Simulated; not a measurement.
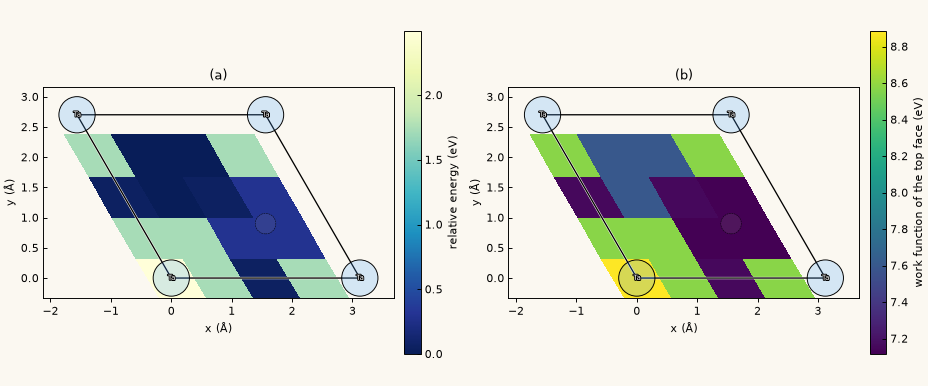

N on a Ta₂C(001) slab cut from the P-3m1 phase (6 atoms of substrate and one adsorbate in a 1 × 1 cell). 
- One N atom a 1 × 1 cell is placed over a mesh of places on the rigid (0 0 1) surface, and only its height is relaxed.
- Places are given modulo a cell vector. The map is drawn in real space over the plane of the surface.
- Grid: 4 × 4 points.
- All energies are given in eV relative to the lowest grid point.
- This mesh misses the points at thirds of the hexagonal cell. With one adsorbate in each 1 × 1 cell, its nearest image is 3.1 Å away, so neighbouring adsorbates interact.
- The calculation used DFT PBE, scalar-relativistic, plane waves, PAW.

Panel (a) is the energy; panel (b) is the computed work function of the top face, in eV.

The picture shows one coloured cell a grid point, labelled circles for the atoms of the top layer and small ones for the second layer, the outline of one cell of the plane.

How does the work function of the top face vary over the map, and what is it at the lowest grid point?

Answer. It runs from 7.12 eV at (2/4, 1/4) of the cell vectors [nearest 1 Ta at 1.82 Å] to 8.89 eV at the top site over a surface Ta atom, (0/4, 0/4) of the cell vectors. At the lowest grid point, (1/4, 2/4) of the cell vectors [nearest 1 Ta at 1.81 Å], it is 7.60 eV.
